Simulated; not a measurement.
Input file:

```
crystal:
  lattice:
    - [0.0, 2.26900005, 2.26900005]
    - [2.26900005, 0.0, 2.26900005]
    - [2.26900005, 2.26900005, 0.0]
  atoms:
    - { symbol: B, position: [0.0, 0.0, 0.0] }
    - { symbol: P, position: [0.25, 0.25, 0.25] }
basis:
  ecutwfc: 420
kpoints:
  mp_grid: { grid: [10, 10, 10] }
hamiltonian:
  xc: pbe
scf:
  occupations: { method: gaussian, width: 0.02 }
output:
  forces: true
  stress: true
  eigenvalues: true
  write_density: true
  write_potential: true
  elf: true
  volumetric_format: npy
relax:
  adjacent_minimum: "off"
  f_tol: 0.01
  max_steps: 80
  cell: { stress_tol: 0.05 }
```

Command:

```sh
dft run input.yaml --threads 1 --pin off --max-ram 2560MiB --backend cpu --events-out ev --progress --plain --runs-dir out
```

Below, planes, directions and counts refer to the conventional cell (a = 4.55 Å, b = 4.55 Å, c = 4.55 Å, α = 90.00°, β = 90.00°, γ = 90.00°).

The fields are those of the relaxed geometry.

Space group F-43m; a structure taken from a database or generated by program, which may or may not match a known phase.

Method: DFT PBE, scalar-relativistic, plane waves, PAW.

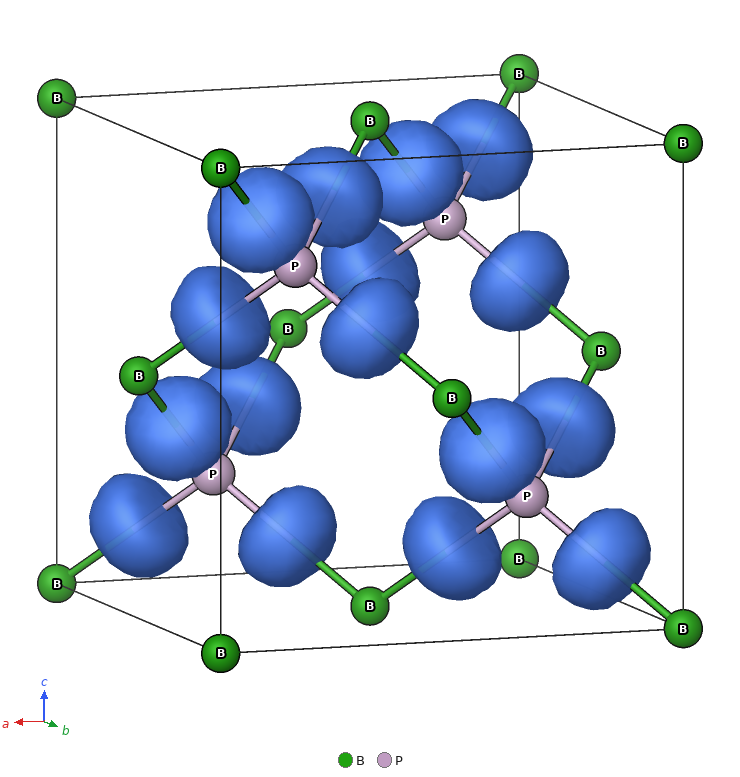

BP. Isosurface of the electron localisation function at 0.85 (blue), seen at an oblique angle. Core shells and regions of very low density are left out. Sticks mark near contacts.

In a PAW calculation such maps are meaningful between the atoms, not at the nuclei.

Describe the localisation domains.

The surface consists of 16 regions between bonded B–P atoms (shared pairs), counted in one cell of 8 atoms. Any copies at cell faces, edges or corners count once. Profiles from the grid: B–P (1.97 Å): the ELF peaks at about 0.95 between the atoms (a covalent bond).

Does the calculation give a band gap?

It is gapped, with a Kohn–Sham gap of 1.3 eV on the k-point mesh, an upper bound to the gap of this method.

The PBE cell relaxation behind this (2 atoms in its input) took 2.7 s of wall time on one thread of AMD EPYC 9R45 (Zen 5), with a peak memory of 0.33 GiB. The host was shared with other jobs. The program was a development build.
